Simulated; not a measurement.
Cell and atoms:

```
Cs I
1.0
     4.47348    0.00000    0.00000
     0.00000    4.47348    0.00000
     0.00000    0.00000    4.47348
Cs I
1 1
Direct
  0.00000 0.00000 0.00000
  0.50000 0.50000 0.50000
```

### Say what kind of structure these coordinates give.

The material is CsI. The lattice is primitive cubic and the space group Pm-3m (No. 221). Among the common structure types it is caesium chloride (CsCl, B2) type. The cell comprises 1 formula unit: 1 Cs, 1 I. Each Cs has eight I in a cubic arrangement at 3.87 Å. Each I atom has eight Cs in a cubic arrangement at 3.87 Å around it. The bonds build a three-dimensional framework.

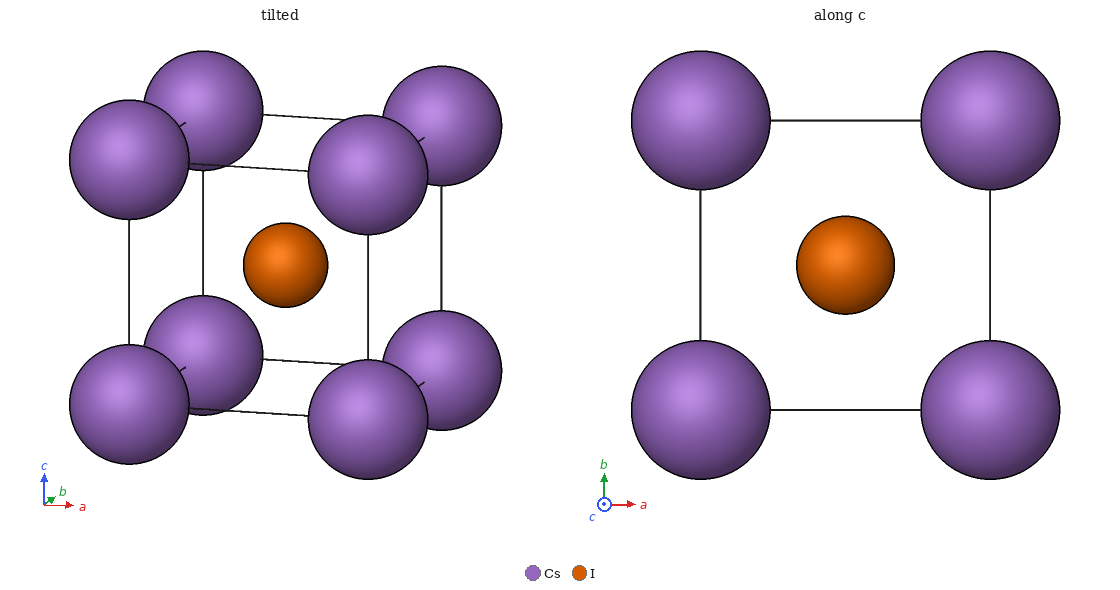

Structure drawing (spheres-only), viewed slightly off an axis and along the c axis. One conventional unit cell is framed, with atoms on its boundary repeated.

The cell started as a structure as deposited in the Crystallography Open Database. The cell was then strained or its atoms displaced on purpose. It was the input of a calculation with the program.

Run time: the run behind this (2 atoms in its input) needed 8.2 s of wall time on one thread of Arm Neoverse N1, with a peak memory of 0.46 GiB. The host was shared with other jobs. The program was a development build.
